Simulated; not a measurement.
Given this structure:

```
CELL_PARAMETERS angstrom
3.13866 0.00000 0.00000
-1.56933 2.71816 0.00000
0.00000 0.00000 21.98905
ATOMIC_POSITIONS crystal
Ru 0.00000 0.00000 0.00022
S 0.33333 0.66667 0.26353
S 0.66667 0.33333 0.07024
Ru 0.66667 0.33333 0.33356
S 0.00000 0.00000 0.59687
S 0.33333 0.66667 0.40358
Ru 0.33333 0.66667 0.66689
S 0.66667 0.33333 0.93020
S 0.00000 0.00000 0.73691
```

**What does this file describe?**

The stoichiometry is RuS2. Symmetry: R3m (No. 160), rhombohedral (trigonal R) lattice. Atoms per cell: 9 (3 Ru, 6 S). Ru bonds to six S in a trigonal prismatic arrangement at 2.38 Å. S bonds to three Ru in a trigonal pyramidal arrangement at 2.38 Å. Some metal-metal contacts may not be counted. The contacts within bonding distance build RuS2 layers parallel to (001).

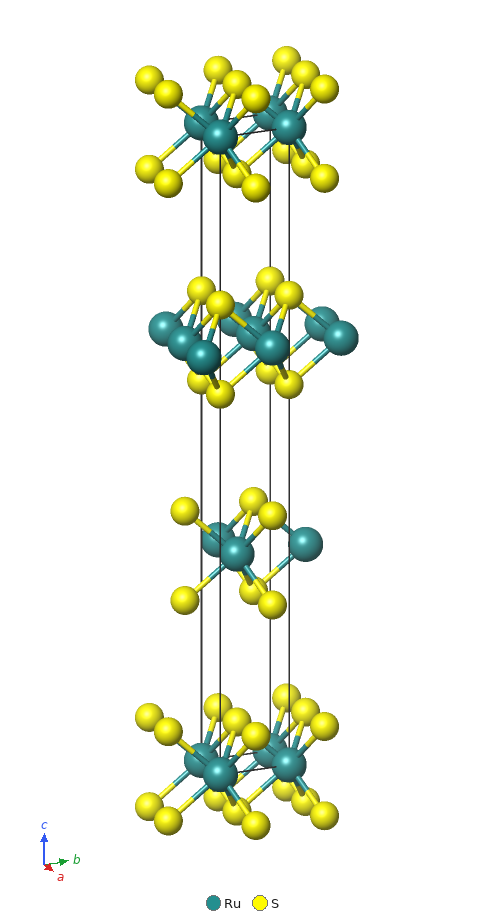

Drawn in the ball-and-stick manner and seen slightly off an axis. The parallelepiped is the conventional unit cell. Atoms just outside the outline that bond to atoms inside are added.

Its origin is a structure listed in the Materials Project, with elements exchanged, so it need not be a known form of the compound. Earlier steps of the study may have refined or changed the cell and positions. It was set up as input for a calculation with the program.

Timing: the PBE cell relaxation behind this (3 atoms in its input) was stopped at its time limit after 18 min of wall time on one thread of Intel Xeon 6975P-C (Granite Rapids), with a peak memory of 1.5 GiB. Command: `dft run input.yaml --threads 1 --pin off --max-ram 2560MiB --backend cpu --events-out ev --progress --plain --runs-dir out`. The host was shared, and the program was a development build.
